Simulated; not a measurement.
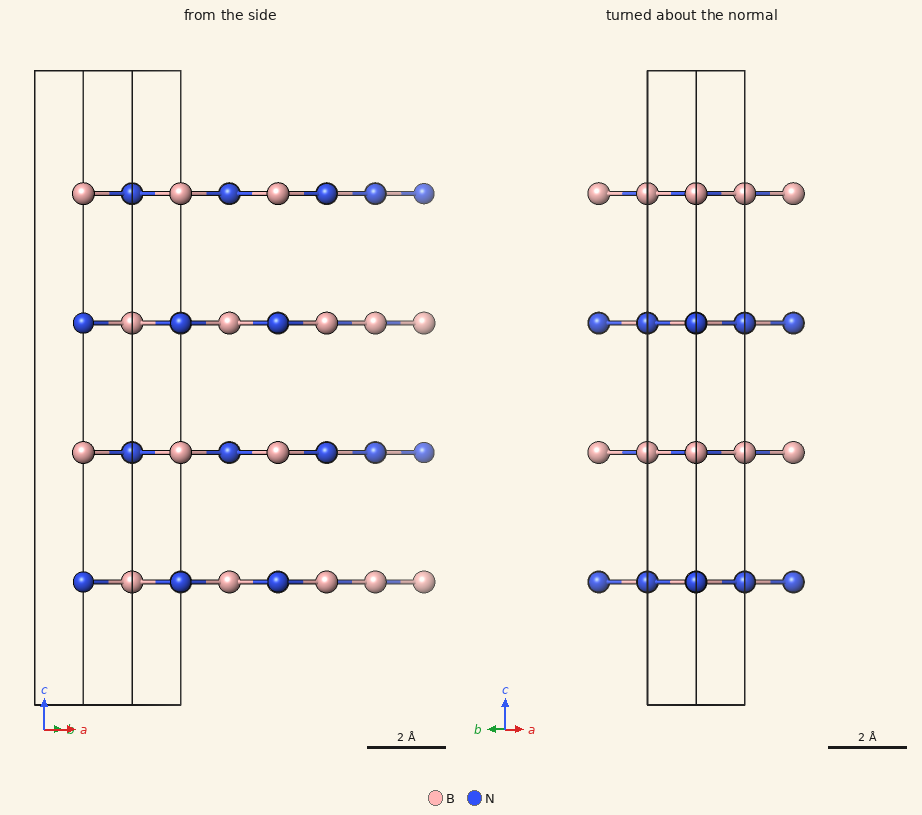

A ball-and-stick picture of a periodic slab, seen from the side and turned about the normal. The surface normal points up in side views; the box is the simulation cell. 3×3 cells are drawn in the plane, with atoms at the edges repeated.

The cell holds 4 B, 4 N.

**How is each face terminated?**

The top face ends in B and N, the bottom face in B and N. The two faces are alike.

**How far apart are the outermost atoms along the normal?**

About 10 Å from the lowest to the highest atom, with about 6 Å of vacuum to the next image.

**State the number of planes and their content from above.**

Four planes: BN / BN / BN / BN.

Its origin is a structure as deposited in the Crystallography Open Database. The crystal was then opened or pressed together across a cut. A calculation with the program used it as input.

The PBE+D3(BJ) single point behind this (8 atoms in its input) needed 0.85 s of wall time on 2 threads of AMD EPYC 9R45 (Zen 5), with a peak memory of 0.41 GiB. The host was shared, and the program was a development build.
